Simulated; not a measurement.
Scan of the plane-wave cutoff (density cutoff scaled with it).
The run: ZrIr (Pm-3m, 2 atoms in the cell), by the program, DFT PBE, scalar-relativistic, plane waves, PAW; 12×12×12 k-mesh, Gaussian smearing of 0.1 eV.
ΔE is the free energy less its value at the largest setting, 600 eV.
Dashed lines or grey bands mark the tolerance: 1 meV/atom.
Values: 200 eV, 250 eV, 300 eV, 350 eV, 420 eV, 500 eV and 600 eV.

How do the results converge (to 1 meV/atom)?

The free energy is within 1 meV/atom of the largest setting's value from 500 eV on. It is off by 5500 meV/atom at 200 eV, 100 meV/atom at 300 eV and 1.6 meV/atom at 420 eV (always above it). The smaller bases give higher energies, which fall towards the limit as the basis grows.

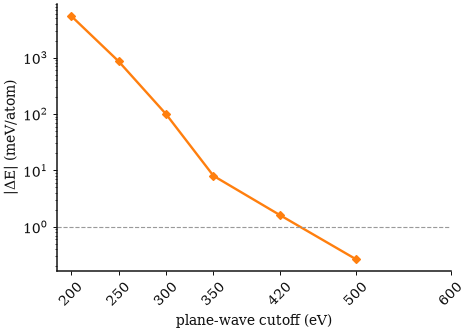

Time and hardware: 7 timed runs behind this (PBE single point; inputs of 2 atoms) took 0.73 to 2.1 s of wall time each (median 1.1 s), on 2 threads (processor not recorded). The program was a development build.
